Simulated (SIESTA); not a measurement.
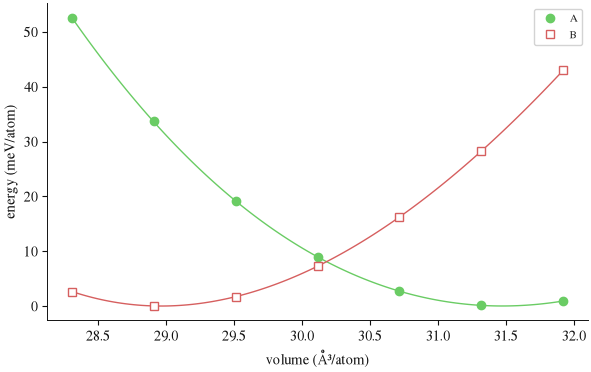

The figure compares two calculations of the energy against volume, each curve from its own zero. The first is for TlBiSe₂, space group R-3m (No. 166).

The cell holds 4 atoms.

Computed with SIESTA 5.4.2: DFT in numerical atomic orbitals with pseudopotentials, no spin polarisation; energies at scaled volumes of the given cell, shape and fractions fixed, counted from the fit's minimum, third-order Birch-Murnaghan fit. Level: PBE.

- k mesh: 7×7×7
- occupations: Fermi–Dirac
- smearing width: 0.05 eV
- potentials: PseudoDojo 0.4 standard, converted to PSML, two zetas on semicore shells
- program settings: basis DZP, mesh cutoff 500 Ry

In the second, the level changes from PBE to LDA.

Question: Which of A and B is the second calculation, and what did the change do?

Answer: B. The equilibrium volume falls from 31.47 to 28.96 Å³/atom (−8.0 %) and the bulk modulus rises from 46.3 to 54.7 GPa (+18 %). As usual, the local density approximation binds more tightly than this gradient-corrected functional.

For both, limits of the calculation: mulliken charges of long orbitals; spin-orbit coupling left out, heavy elements; the atomic fractions, and in a volume scan the shape, are frozen while scaling, which makes layered, chain and framework solids too stiff.

V0 and the bulk modulus come from third-order Birch–Murnaghan fits.

Wall time of the runs with 4 atoms in the input: PBE single point (7 runs), 3.1 to 3.9 min each; LDA single point (7 runs), 3.2 to 3.7 min each; PBE equation of state, 25 min; LDA equation of state, 25 min. They ran on one thread of Arm Neoverse V2 or Intel Xeon 6975P-C (Granite Rapids). This isn't a like-for-like benchmark. The hosts were shared with other jobs.
